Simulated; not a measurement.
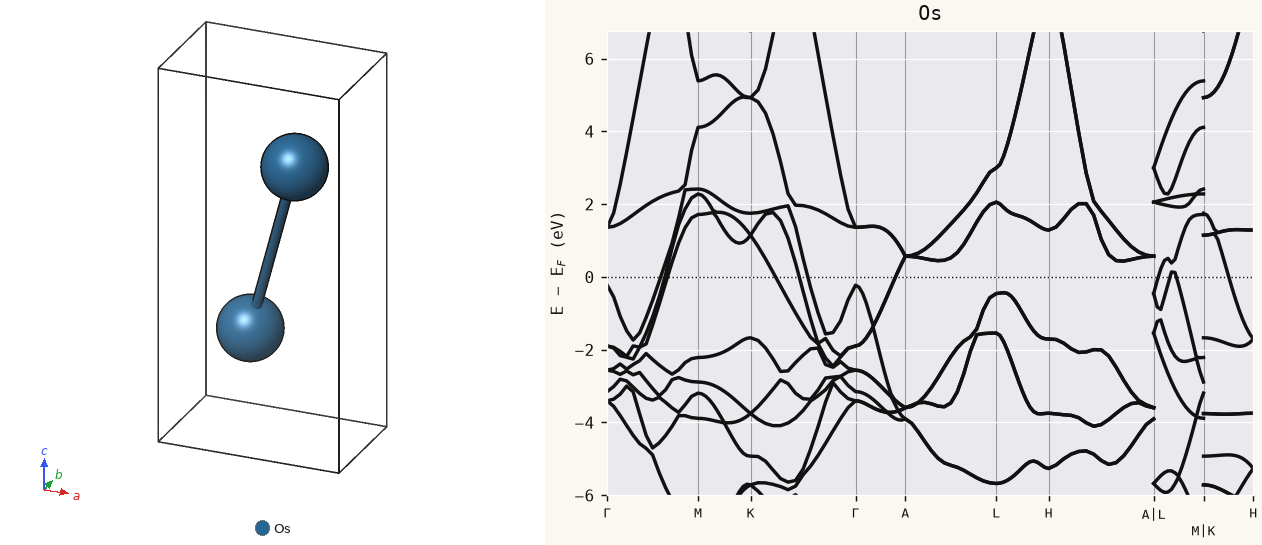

Band structure, beside the structure. Energies are counted from the Fermi level.

This input was run:

```yaml
crystal:
  lattice:
    - [2.7341, 0.0, 0.0]
    - [-1.36705, 2.3678000565, 0.0]
    - [0.0, 0.0, 4.3197]
  atoms:
    - { symbol: Os, position: [0.6666666667, 0.3333333333, 0.75] }
    - { symbol: Os, position: [0.3333333333, 0.6666666667, 0.25] }
hamiltonian:
  xc: lda
  pseudopotentials: { kind: paw }
kpoints:
  mp_grid: { grid: [6, 6, 4] }
  band_path:
    path:
      - [[0.0, 0.0, 0.0], [0.5, 0.0, 0.0], [0.3333333333, 0.3333333333, 0.0], [0.0, 0.0, 0.0], [0.0, 0.0, 0.5], [0.5, 0.0, 0.5], [0.3333333333, 0.3333333333, 0.5], [0.0, 0.0, 0.5]]
      - [[0.5, 0.0, 0.5], [0.5, 0.0, 0.0]]
      - [[0.3333333333, 0.3333333333, 0.0], [0.3333333333, 0.3333333333, 0.5]]
    npoints: 14
scf:
  occupations: { method: fermi_dirac, width: 0.05 }
  n_extra_bands: 6
output:
  forces: true
  stress: true
  eigenvalues: true
  fatbands: true
```

System: hcp Os, space group P6_3/mmc, 2 atoms in the cell.

LDA, built-in PAW, no spin polarisation, no spin-orbit coupling, 6×6×4 k mesh, 420 eV cutoff, Fermi-Dirac smearing of 0.05 eV.

Q: Metal, semiconductor or insulator?

A: A metal: bands cross the Fermi level along this path.

Q: Which levels at H lie nearest to the Fermi level?

A: At H the nearest levels lie 1.71 eV below and 1.29 eV above the Fermi level.

The k mesh is coarse (spacing up to 0.44 Å⁻¹), so the values aren't converged. Spin-orbit coupling is left out, which matters for Os. The PAW data sets were made with another functional. The cell is at −8 GPa in this functional. Bands are joined in order of energy, so crossings between the computed points show as kinks or gaps.

Time and hardware: the LDA band structure behind this (2 atoms in its input) needed 1.8 s on 2 threads of Arm Neoverse V2, with a peak memory of 0.28 GiB. The command was `dft run input.yaml --threads 2 --pin off --max-ram 5632MiB --backend cpu --events-out ev --progress --plain --runs-dir out`. The host was shared, so the time is rough. The program was a development build.
